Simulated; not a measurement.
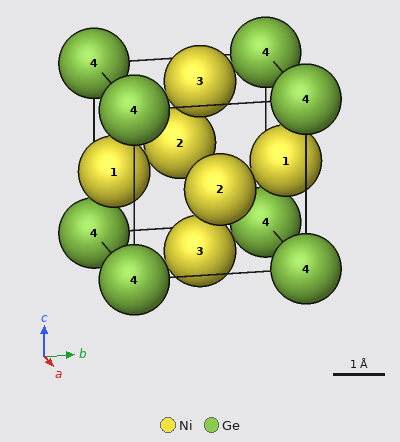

Figure 1. The structure (spheres-only view of the cell of the calculation, seen slightly off an axis; atoms are numbered from 1 in the order of the input). An atom can appear more than once, as a periodic image.

Phonon calculation of Ni3Ge

Ni3Ge (Pm-3m, 4 atoms in the cell), computed with DFT LDA, scalar-relativistic, plane waves, PAW, no spin polarisation.

The structure derives from a Materials Project entry. It belongs to a series of runs on one base structure; here: phonon dispersion, density of states and thermodynamics. Figures and captions count atoms from 1; the log counts them from 0 in places.

The program's output:
```
Engine: dft, x86_64-unknown-linux-gnu
Pseudopotentials: kind: paw
Pseudopotential: Ni, paw, valence charge 18, recommended cutoff 420 eV (normal), Ni.paw
Pseudopotential: Ge, paw, valence charge 14, recommended cutoff 420 eV (normal), Ge.paw
Functional definition: SPW92
  exchange = slater_x
  correlation = pw_c
Crystal: 4 atoms, lattice volume = 42.528 Å³
Basis set: ecut = 420 eV, 847 PW (Γ), exchange–correlation on 48×48×48 points (8 copies of the dense FFT grid, shifted against one another)
Bands: 41, of which v1, the nominal top of the filled ones, is band 34 counted from 1 (33 counted from 0)
Symmetry: 48 space group operations
k-points: 84 of 1728
Non-local potential: Ni, projectors of the file, l = 0: 3, l = 1: 2, l = 2: 3, l = 3: 1
Non-local potential: Ge, projectors of the file, l = 0: 2, l = 1: 2, l = 2: 3, l = 3: 1
PAW form: soft (Blöchl's): semilocal exchange-correlation on the pseudo side does not see the compensation charge
PAW frozen core: Ni, regenerated for the run's functional, and the local potential with it (the file was generated under x = pbe(κ = 0.804, μ = 0.2195149727645171), c = pbe(β = 0.06672455060314922))
PAW frozen core: Ge, regenerated for the run's functional, and the local potential with it (the file was generated under x = pbe(κ = 0.804, μ = 0.2195149727645171), c = pbe(β = 0.06672455060314922))
PAW one-centre angular grid: Ni, 590 points (default); XC on 64 Gauss nodes
PAW one-centre angular grid: Ge, 590 points (default); XC on 64 Gauss nodes
Initial density: superposition of atomic densities (neutral atoms: chi_scale 0, normalization atom), corrected by the library's trained network
Initial wavefunctions: pseudopotential atomic-orbital guess
Functional: x = slater, c = lda
SCF iter   1: F=—  HF=-21537.366674 eV  |F-HF|=—  |Δ(HF+E_count)|=         —  Δρ=2.04e-2  dr2=7.68e-2  ethr=1.77e-3  ⟨swp⟩=5.4  Hψ=10939  notcnv=0  defer=9
preconditioner: auto → Kerker (q_TF=auto, 2.950 Å⁻¹)  [metal: Δε(μ)=0.071 eV  Ē_g=13.549 eV  σ=0.150 eV  W_gap=0.12  n_scr=18 (ndim 8)  ℏωp=37.8 eV  f_vac=0.000  D(μ)=2.00/eV (n_scr^D=18)]
SCF iter   2: F=—  HF=-21537.350627 eV  |F-HF|=—  |Δ(HF+E_count)|=   1.60e-2  Δρ=5.05e-3  dr2=4.13e-3  ethr=1.13e-4  ⟨swp⟩=2.1  Hψ=6569  notcnv=0  defer=25
SCF iter   3: F=—  HF=-21537.349856 eV  |F-HF|=—  |Δ(HF+E_count)|=   7.71e-4  Δρ=1.76e-3  dr2=5.54e-4  ethr=6.07e-6  ⟨swp⟩=1.9  Hψ=4067  notcnv=0  defer=26
SCF iter   4: F=—  HF=-21537.349677 eV  |F-HF|=—  |Δ(HF+E_count)|=   1.79e-4  Δρ=4.01e-4  dr2=6.35e-5  ethr=8.14e-7  ⟨swp⟩=2.2  Hψ=4330  notcnv=0  defer=26
SCF iter   5: F=—  HF=-21537.349648 eV  |F-HF|=—  |Δ(HF+E_count)|=   2.86e-5  Δρ=2.70e-4  dr2=3.37e-5  ethr=9.34e-8  ⟨swp⟩=2.0  Hψ=4075  notcnv=0  defer=26
SCF iter   6: F=—  HF=-21537.349654 eV  |F-HF|=—  |Δ(HF+E_count)|=   5.71e-6  Δρ=4.17e-5  dr2=9.53e-7  ethr=4.95e-8  ⟨swp⟩=1.8  Hψ=3647  notcnv=0  defer=26
SCF iter   7: F=—  HF=-21537.349648 eV  |F-HF|=—  |Δ(HF+E_count)|=   5.46e-6  Δρ=1.66e-5  dr2=1.39e-7  ethr=1.40e-9  ⟨swp⟩=2.0  Hψ=5216  notcnv=0  defer=26
SCF iter   8: F=—  HF=-21537.349648 eV  |F-HF|=—  |Δ(HF+E_count)|=   4.14e-8  Δρ=5.23e-6  dr2=1.43e-8  ethr=2.04e-10  ⟨swp⟩=2.1  Hψ=4318  notcnv=0  defer=26
SCF iter   9: F=—  HF=-21537.349648 eV  |F-HF|=—  |Δ(HF+E_count)|=   4.69e-9  Δρ=1.47e-6  dr2=7.32e-10  ethr=2.11e-11  ⟨swp⟩=2.0  Hψ=5339  notcnv=0  defer=26
SCF iter  10: F=—  HF=-21537.349648 eV  |F-HF|=—  |Δ(HF+E_count)|=  2.55e-10  Δρ=3.81e-7  dr2=4.83e-11  ethr=1.08e-12  ⟨swp⟩=2.0  Hψ=5600  notcnv=0  defer=26
SCF iter  11: F=-21537.349648 eV  HF=-21537.349648 eV  |F-HF|=7.28e-12  |Δ(HF+E_count)|=  3.64e-12  Δρ=1.36e-7  dr2=5.25e-12  ethr=1.00e-12  ⟨swp⟩=7.1  Hψ=16467  notcnv=0
SCF 1 converged in 11 iterations: F = -21537.349648 eV  dr2 = 5.25e-12
  greatest PAW one-centre occupation: 1.002 electrons in one spin orbital (limit 2), on the Ni atom at site 2 (counted from 0), in its partial waves of l = 1
Initial density: read from a saved state, or passed on in memory by an earlier SCF of this step, an earlier step, the calling program or the single point that the run made first
iter 1 solved again at ethr=3.21e-8 eV; its pass at ethr=3.10e-3 eV (dr2=2.18e-5 eV) is discarded
SCF iter   1: F=—  HF=-21537.349650 eV  |F-HF|=—  |Δ(HF+E_count)|=         —  Δρ=5.21e-7  dr2=6.36e-11  ethr=3.21e-8  ⟨swp⟩=3.3  Hψ=21158  notcnv=0
eigensolver tolerance schedule: the retry pair's looser diagonalisation over-reported the residual by 343311.70 of it (diagonalisation noise at an unbounded share of the residual, at the tolerance the schedule requests for it); recorded, not acted on — ethr = c·dr2/N_el stays at c = 1.0e-1
preconditioner: auto → Kerker (q_TF=auto, 2.950 Å⁻¹)  [metal: Δε(μ)=0.071 eV  Ē_g=13.578 eV  σ=0.150 eV  W_gap=0.12  n_scr=18 (ndim 8)  ℏωp=37.8 eV  f_vac=0.000  D(μ)=1.95/eV (n_scr^D=18)]
SCF iter   2: F=—  HF=-21537.349648 eV  |F-HF|=—  |Δ(HF+E_count)|=   1.34e-6  Δρ=3.20e-7  dr2=2.06e-11  ethr=1.00e-12  ⟨swp⟩=3.2  Hψ=9255  notcnv=0
iter 3 did not close the SCF: its close was put off for the readings that it lacked (scf_convergence_deferred on its scf_iter line)
SCF iter   3: F=-21537.349648 eV  HF=-21537.349648 eV  |F-HF|=1.09e-11  |Δ(HF+E_count)|=  3.64e-12  Δρ=1.48e-7  dr2=4.25e-12  ethr=1.00e-12  ⟨swp⟩=1.0  Hψ=3444  notcnv=0
iter 4 did not close the SCF: its close was put off for the readings that it lacked (scf_convergence_deferred on its scf_iter line)
SCF iter   4: F=-21537.349648 eV  HF=-21537.349648 eV  |F-HF|=7.28e-12  |Δ(HF+E_count)|=  3.64e-12  Δρ=6.28e-8  dr2=9.73e-13  ethr=1.00e-12  ⟨swp⟩=1.0  Hψ=3444  notcnv=0
iter 5 did not close the SCF: its close was put off for the readings that it lacked (scf_convergence_deferred on its scf_iter line)
SCF iter   5: F=-21537.349648 eV  HF=-21537.349648 eV  |F-HF|=0.00e0  |Δ(HF+E_count)|=    0.00e0  Δρ=5.21e-8  dr2=6.01e-13  ethr=1.00e-12  ⟨swp⟩=1.0  Hψ=3444  notcnv=0
iter 6 did not close the SCF: its close was put off for the readings that it lacked (scf_convergence_deferred on its scf_iter line)
SCF iter   6: F=-21537.349648 eV  HF=-21537.349648 eV  |F-HF|=0.00e0  |Δ(HF+E_count)|=    0.00e0  Δρ=3.98e-8  dr2=3.43e-13  ethr=1.00e-12  ⟨swp⟩=1.0  Hψ=3444  notcnv=0
SCF iter   7: F=-21537.349648 eV  HF=-21537.349648 eV  |F-HF|=0.00e0  |Δ(HF+E_count)|=    0.00e0  Δρ=2.13e-8  dr2=9.83e-14  ethr=1.00e-12  ⟨swp⟩=1.5  Hψ=7343  notcnv=0
SCF 2 converged in 7 iterations: F = -21537.349648 eV  dr2 = 9.83e-14
phonons: the bands overlap, so this run is a metal and interpolates without the dipole-dipole term. If the crystal is really an insulator or semiconductor, its LO-TO splitting is missing
NSCF: frozen V_eff on 84 k-points
WARN: eigensolver did not converge (k=76): 1 band(s) unlocked after 20 sweeps at ethr=1.39e-12 eV (storage-precision floor; scheduled 1.00e-12 eV) (lowest unlocked band 40, counted from 0; max residual 6.32e-6 eV among the unlocked bands, 6.32e-6 eV over every band; other slots of this pass that fall short are told together in one closing line; warning suppressed until the next SCF loop or pass starts)
NSCF: frozen V_eff on 343 k-points
DFPT response loops at q = (0, 0, 0) (fractional): preconditioner auto → Kerker (q_TF=auto, 2.950 Å⁻¹) (partly filled bands, converged f_vac=0.000); β = 1.00, the filter's whole step (`scf.mixing.beta` (0.50) is not read by the response loops under this deck's `scf.mixing.preconditioner`; to damp them name `kerker` or `kerker_dos`, under which they read `scf.mixing.beta`, and type it under 1.00, their step now; both keys bind the ground state too); Broyden in place of MSR1
NSCF: frozen V_eff on 1176 k-points
DFPT response loops at q = (0, 0, 0.25) (fractional): mixed as the last ones told, above
NSCF: frozen V_eff on 686 k-points
DFPT response loops at q = (0, 0, -0.5) (fractional): mixed as the last ones told, above
NSCF: frozen V_eff on 2016 k-points
DFPT response loops at q = (0, 0.25, 0.25) (fractional): mixed as the last ones told, above
NSCF: frozen V_eff on 1176 k-points
DFPT response loops at q = (0, 0.25, -0.5) (fractional): mixed as the last ones told, above
NSCF: frozen V_eff on 686 k-points
DFPT response loops at q = (0, -0.5, -0.5) (fractional): mixed as the last ones told, above
NSCF: frozen V_eff on 3456 k-points
DFPT response loops at q = (0.25, 0.25, 0.25) (fractional): mixed as the last ones told, above
NSCF: frozen V_eff on 2016 k-points
DFPT response loops at q = (0.25, 0.25, -0.5) (fractional): mixed as the last ones told, above
NSCF: frozen V_eff on 1176 k-points
DFPT response loops at q = (0.25, -0.5, -0.5) (fractional): mixed as the last ones told, above
NSCF: frozen V_eff on 686 k-points
DFPT response loops at q = (-0.5, -0.5, -0.5) (fractional): mixed as the last ones told, above
SCF converged after 11 iterations
Free energy (F): -21537.349648 eV
Harris-Foulkes:  -21537.349648 eV  (|F-HF|=7.28e-12)
Internal energy: -21537.188968 eV  (E = F + TS)
E sigma→0 (E₀):  -21537.269308 eV
Entropy (-TS):   -0.160680 eV (-40.170 meV/atom)
Fermi energy:    19.191003 eV
--- Per-component energies (eV) ---
  E_band       = -801.429121
  E_kinetic    = 973.807996
  E_local      = -11984.843148  (includes V_loc(G=0)·N_el)
  E_nonlocal   = 2344.610984
  E_hartree    = 5085.541953
  E_xc         = -333.760867
  E_vxc        = -400.019138  (∫ρ·V_xc dr)
  E_paw        = -6637.606072  (= ΣΔE_a)
  E_vpaw       = -1906.070958  (= ΣTr[D̂ρ^β])
  E_aug_tail   = 0.001505  (compensation charges beyond the density's cutoff)
  E_ewald      = -10988.152005
  E_core_change = 3.210688  (= ΣΔE_core)
  E_smearing   = -0.160680  (= −TS)
  E_closure    = 0.000000  (closes the sum)
  Σ components = -21537.349648   (vs F -21537.349648, Δ=0.00e0)
--- Band table (eV; the first three rows and the last of 84) ---
  k-point 0: bands = ["-83.2737", "-83.2337", "-83.2337", "-44.1872", "-44.1872", "-44.1872", "-44.1239", "-44.1239", "-44.1239", "-43.9568", "-43.9568", "-43.9568", "-5.6567", "-5.6567", "-5.6402", "-5.6402", "-5.6402", "6.2379", "13.9686", "15.0855", "15.0855", "15.4883", "15.4883", "15.4883", "17.5483", "17.5483", "17.5483", "18.0750", "18.0750", "18.0750", "18.4770", "18.4770", "18.7972", "19.1131", "19.1131", "19.1131", "23.2630", "26.2048", "26.2048", "29.8055", "29.8055"]
  k-point 1: bands = ["-83.2731", "-83.2343", "-83.2337", "-44.1858", "-44.1858", "-44.1853", "-44.1244", "-44.1244", "-44.1240", "-43.9590", "-43.9577", "-43.9577", "-5.6563", "-5.6547", "-5.6401", "-5.6401", "-5.6401", "6.3192", "13.9828", "14.9426", "15.1423", "15.4769", "15.4769", "15.5084", "17.3095", "17.3095", "17.5244", "17.7895", "18.2393", "18.2393", "18.4770", "18.4848", "18.7614", "19.1132", "19.2693", "19.2693", "23.5126", "26.1995", "26.4886", "29.5665", "29.6359"]
  k-point 2: bands = ["-83.2713", "-83.2361", "-83.2337", "-44.1817", "-44.1817", "-44.1798", "-44.1257", "-44.1257", "-44.1244", "-43.9654", "-43.9605", "-43.9605", "-5.6553", "-5.6491", "-5.6401", "-5.6401", "-5.6398", "6.5593", "13.8762", "14.6214", "15.3067", "15.4364", "15.4364", "15.5660", "17.0075", "17.0075", "17.3583", "17.4565", "18.2773", "18.2773", "18.4031", "18.4716", "18.6598", "19.1134", "19.7921", "19.7921", "23.8793", "26.1840", "27.3255", "28.9656", "28.9656"]
  k-point 83: bands = ["-83.2469", "-83.2469", "-83.2469", "-44.2120", "-44.2120", "-44.2120", "-44.1397", "-44.0652", "-44.0652", "-44.0652", "-43.9235", "-43.9235", "-5.6548", "-5.6548", "-5.6548", "-5.6121", "-5.6121", "9.8470", "14.7766", "14.7766", "14.7766", "15.1494", "15.1494", "15.1494", "16.7782", "16.7782", "16.7782", "17.6810", "17.6810", "17.6810", "17.8599", "17.8599", "18.4934", "18.8742", "18.8742", "18.8742", "19.8743", "23.4586", "23.4586", "23.4586", "36.7906"]
--- Phonons (Γ-DFPT): 3 representative perturbations + reference (Σ response iterations 11) ---
  ASR residual: 1.004e-3 → 0.000e0 eV/Å²; symmetrization residual: 3.221e-6 eV/Å²
  ASR residual per site (eV/Å²): 1.00e-3 1.00e-3 1.00e-3 1.30e-5
  Γ frequencies (cm⁻¹): 0.00 0.00 0.00 175.19 175.19 175.19 198.98 198.98 198.98 305.37 305.37 305.37
--- Phonons (arbitrary-q DFPT): 10 irreducible q on the 4×4×4 mesh ---
  q = [0.0000, 0.0000, 0.0000] (star 1, of the zone-centre solve; hermiticity 5.89e-7, symmetrization 2.78e-12): -0.00 -0.00 0.00 175.19 175.19 175.19 198.98 198.98 198.98 305.37 305.37 305.37
  q = [0.0000, 0.0000, 0.2500] (star 6, 7 solved perturbations in 3612 linear systems a pass and spin channel, the states on 588 of 1728 k-point pairs; hermiticity 8.79e-7, symmetrization 1.10e-12): 80.72 80.72 133.57 175.52 175.52 197.83 204.85 205.79 205.79 287.48 293.69 293.69
  q = [0.0000, 0.0000, -0.5000] (star 3, 7 solved perturbations in 2107 linear systems a pass and spin channel, the states on 343 of 1728 k-point pairs; hermiticity 1.28e-6, symmetrization 1.01e-7): 138.35 138.35 142.81 142.81 196.72 212.80 221.79 227.17 227.17 244.02 276.28 276.28
  q = [0.0000, 0.2500, 0.2500] (star 12, 7 solved perturbations in 6132 linear systems a pass and spin channel, the states on 1008 of 1728 k-point pairs; hermiticity 1.29e-6, symmetrization 1.74e-13): 86.15 110.92 169.28 179.77 183.82 186.93 190.54 196.03 241.67 270.80 280.86 291.82
  q = [0.0000, 0.2500, -0.5000] (star 12, 12 solved perturbations on 588 of 1728 k-point pairs; hermiticity 2.16e-6, symmetrization 1.46e-7): 126.85 141.78 152.37 159.92 164.89 198.31 217.85 233.64 241.72 260.82 261.09 282.60
  q = [0.0000, -0.5000, -0.5000] (star 3, 7 solved perturbations in 2107 linear systems a pass and spin channel, the states on 343 of 1728 k-point pairs; hermiticity 2.40e-6, symmetrization 1.20e-6): 100.69 150.97 150.97 167.17 179.31 195.87 195.87 234.21 246.18 246.18 275.92 284.45
  q = [0.2500, 0.2500, 0.2500] (star 8, 3 solved perturbations in 3600 linear systems a pass and spin channel, the states on 1728 of 1728 k-point pairs; hermiticity 1.12e-6, symmetrization 1.21e-12): 99.67 99.67 155.74 162.85 162.85 197.96 217.83 217.83 223.54 273.15 273.15 301.73
  q = [0.2500, 0.2500, -0.5000] (star 12, 7 solved perturbations in 6132 linear systems a pass and spin channel, the states on 1008 of 1728 k-point pairs; hermiticity 2.23e-6, symmetrization 1.02e-6): 128.25 130.31 131.67 144.28 155.85 186.40 189.96 225.07 263.51 264.57 278.44 301.70
  q = [0.2500, -0.5000, -0.5000] (star 6, 7 solved perturbations in 3612 linear systems a pass and spin channel, the states on 588 of 1728 k-point pairs; hermiticity 2.66e-6, symmetrization 9.12e-8): 97.66 130.35 130.35 152.75 152.75 157.76 167.27 199.98 282.60 282.60 289.93 306.73
  q = [-0.5000, -0.5000, -0.5000] (star 1, 3 solved perturbations in 735 linear systems a pass and spin channel, the states on 343 of 1728 k-point pairs; hermiticity 4.06e-6, symmetrization 1.10e-11): 94.16 94.16 94.16 132.59 132.59 132.59 165.65 165.65 302.75 302.75 302.75 320.64
  sum rule: each row above includes the acoustic sum rule's correction from the zone centre's row sums; it moved no ω² by more than (2.16 cm⁻¹)²
  mesh force constants: q→R imaginary residual 1.46e-18; ASR residual 1.004e-3 → 0.000e0 eV/Å²; symmetrization residual 1.066e-14 eV/Å²
  interpolated dispersion: 50 rows × 12 modes
  density of states and harmonic sums: on the 20×20×20 q-mesh, interpolated from the force constants of a 4×4×4 supercell (no non-analytic term)
  largest difference from the sums on the solved wave vectors: F 1.24e-2 eV, S 1.64e-5 and C_V 4.01e-6 eV/K
  zero-point energy: 0.148146 eV/cell   skipped modes (ω ≤ 0): 3   left out of the sums: 3.13e-5 of the cell's modes: C_V's classical limit lies that fraction below 3 k_B per atom; for a crystal, a wire or a layer, F and S can be off by more, and a phonons.interpolated_qmesh denser along its periods is the remedy for the sampling
```

File phthermo.tsv:
```
# format = dft-phthermo/1
# interpolated_qmesh = 20 20 20
# force_constants_supercell = 4 4 4
# non_analytic_term = not included (the non-analytic LO-TO correction is not applied to the interpolated dynamical matrix; polar crystals: no LO-TO splitting at GAMMA, and LO and other optical branches, acoustic branches and sound speeds, and with them the density of states and the thermodynamics, can be off between the wave vectors that the force constants were sampled on, most near GAMMA; a larger extent of the force constants narrows that region and is not shown to mend the acoustic slopes)
# zero_point_energy_ev = 1.4814600707e-1
# n_skipped_modes = 3
# share_of_modes_left_out = 3.1250000000e-5
# rigid_motions_known_by = geometry
# t_k	f_vib_ev	s_ev_per_k	c_v_ev_per_k
0.0000	1.4814600707e-1	0.0000000000e0	0.0000000000e0
100.0000	1.3872764852e-1	3.0562475578e-4	5.5484753774e-4
200.0000	8.1830161842e-2	8.1000652340e-4	8.6549607848e-4
300.0000	-1.8658781591e-2	1.1806478684e-3	9.5320640775e-4
400.0000	-1.5128899385e-1	1.4601928628e-3	9.8728810609e-4
500.0000	-3.0880428843e-1	1.6824617633e-3	1.0037256418e-3
600.0000	-4.8650988837e-1	1.8663417072e-3	1.0128385023e-3
700.0000	-6.8116697503e-1	2.0229212529e-3	1.0183972692e-3
800.0000	-8.9041868291e-1	2.1591624400e-3	1.0220312369e-3
900.0000	-1.1124773034e0	2.2796934986e-3	1.0245346528e-3
1000.0000	-1.3459420942e0	2.3877369257e-3	1.0263313444e-3
```

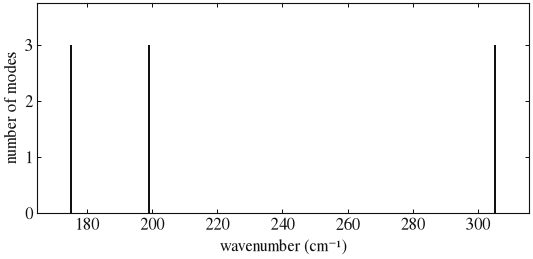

Figure 2. Optical phonons at the zone centre (no LO–TO term); neighbouring modes closer than 3 cm⁻¹ are counted in one stick. 9 modes from 175 to 305 cm⁻¹, none imaginary.

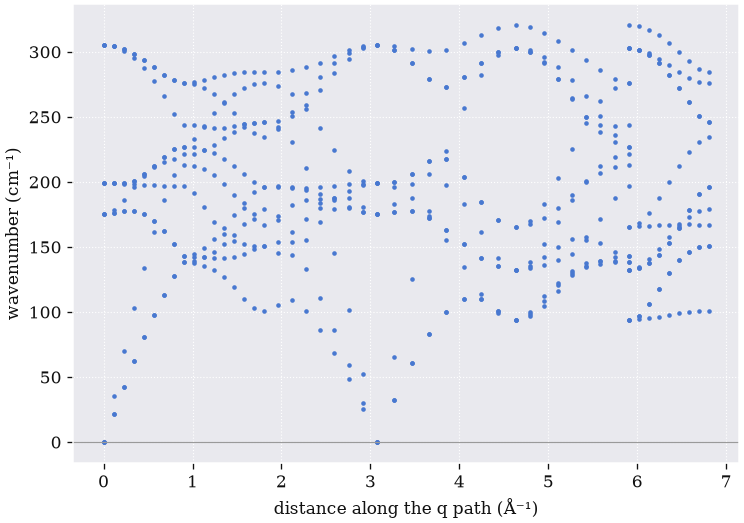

Figure 3. Phonon frequencies along the path of the input (imaginary ones negative). The highest is 321 cm⁻¹; no branch is clearly imaginary on this path.

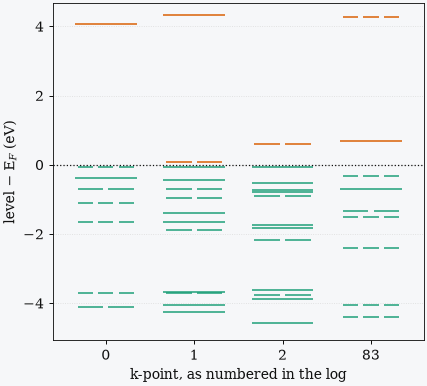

Figure 4. Kohn–Sham levels near the Fermi level (dotted) at the few k-points that the log prints; levels within 0.02 eV of each other stand side by side. The system is metallic on the full mesh.

The run was set up as follows.

The input:
```yaml
crystal:
  lattice:
    - [3.4905407518, 0.0, 0.0]
    - [0.0, 3.4905407518, 0.0]
    - [0.0, 0.0, 3.4905407518]
  atoms:
    - { symbol: Ni, position: [0.5, 0.0, 0.5] }
    - { symbol: Ni, position: [0.0, 0.5, 0.5] }
    - { symbol: Ni, position: [0.5, 0.5, 0.0] }
    - { symbol: Ge, position: [0.0, 0.0, 0.0] }
basis:
  ecutwfc: 420
kpoints:
  mp_grid: { grid: [12, 12, 12] }
hamiltonian:
  xc: lda
scf:
  occupations: { method: fermi_dirac, width: 0.15 }
output:
  eigenvalues: true
phonons:
  method: dfpt
  eigenvectors: true
  qmesh: [4, 4, 4]
  temperatures: { t_max: 1000, t_step: 100 }
  qpath:
    path:
      - [[0.0, 0.0, 0.0], [0.0, 0.5, 0.0], [0.5, 0.5, 0.0], [0.0, 0.0, 0.0], [0.5, 0.5, 0.5], [0.0, 0.5, 0.0]]
      - [[0.5, 0.5, 0.5], [0.5, 0.5, 0.0]]
    npoints: 8
```

Command:
```bash
dft run input.yaml --threads 4 --pin off --max-ram 12288MiB --backend cpu --events-out ev --progress --plain --runs-dir out
```

Results in brief:

| quantity | value |
| --- | --- |
| outcome | converged |
| space group (tolerance 0.01 Å) | Pm-3m (221) |
| electrons treated | 68 |
| free energy | −21537.3496 eV |
| Fermi energy | 19.191 eV |
| gap on the k-point mesh | none (metallic) |
| hardware | 4 threads of Oxide Virtual Turin-like (Zen 5), 32 GiB of memory available, shared host |
| wall time | 17 min (CPU time 59 min) |
| peak memory | 7.1 GiB |

Results are sensitive to the k-point mesh. The program warns: the eigensolver left some states unconverged. The run has no spin polarisation, so a magnetic state may lie lower.
